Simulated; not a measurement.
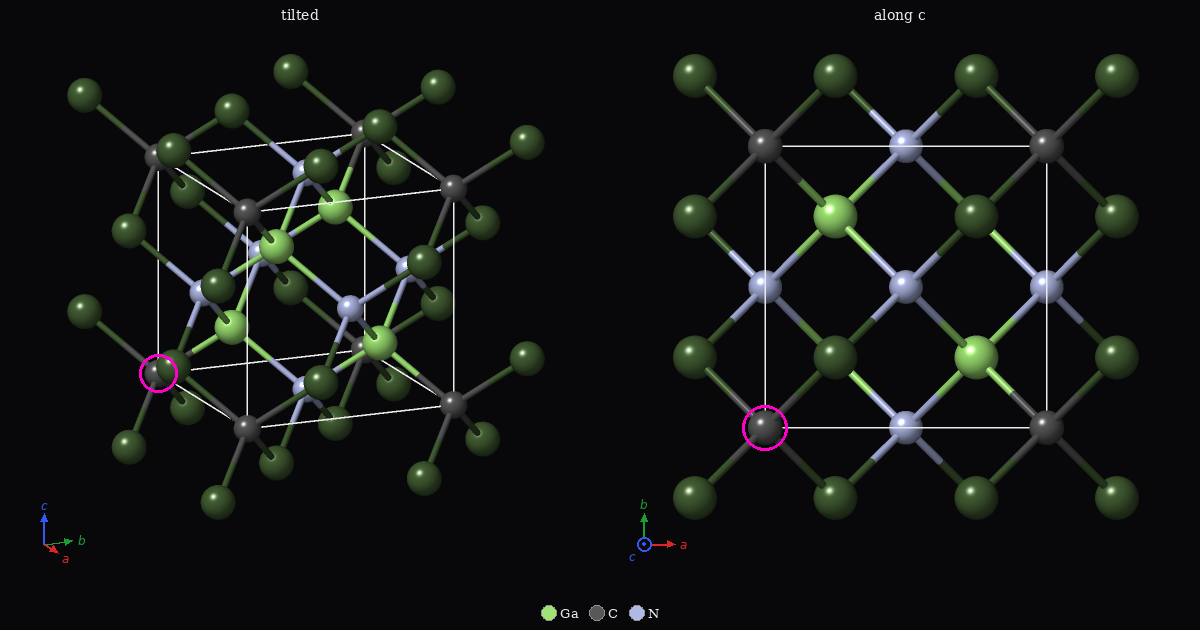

A ball-and-stick rendering, viewed slightly off an axis and along the c axis. Thin lines show the conventional unit cell, with boundary atoms drawn in all their periodic places. The first bonded neighbours in the surrounding cells are also shown, in fainter colours.

Cell constants: a = 4.55 Å, b = 4.55 Å, c = 4.55 Å, α = 90.00°, β = 90.00°, γ = 90.00°.

Determine the stoichiometry.

Answer. Ga$_{4}$CN$_{3}$. The cell holds 4 Ga, 1 C, 3 N, counting shared atoms by their share.

Which space group does it belong to?

Answer. P-43m (No. 215), with Ga on 4e, C on 1a and N on 3c.

What is Ga bonded to?

Answer. Each Ga has three N and one C in a tetrahedral arrangement (about 2.0 Å to N, 2.0 Å to C).

How far does the bonding extend?

Answer. The bonds build a three-dimensional framework.

It goes back to a structure listed in the Materials Project, repeated into a supercell with a point defect put in. The atoms were relaxed in a fixed cell with the program, DFT PBE, scalar-relativistic, plane waves, PAW.

The PBE relaxation behind this (8 atoms in its input) took 2.8 s on 4 threads of Arm Neoverse V2, with a peak memory of 0.38 GiB. Launch command: `dft run input.yaml --threads 4 --pin off --max-ram 8192MiB --backend cpu --events-out ev --progress --plain --runs-dir out`. The host was shared with other jobs. The program was a development build.
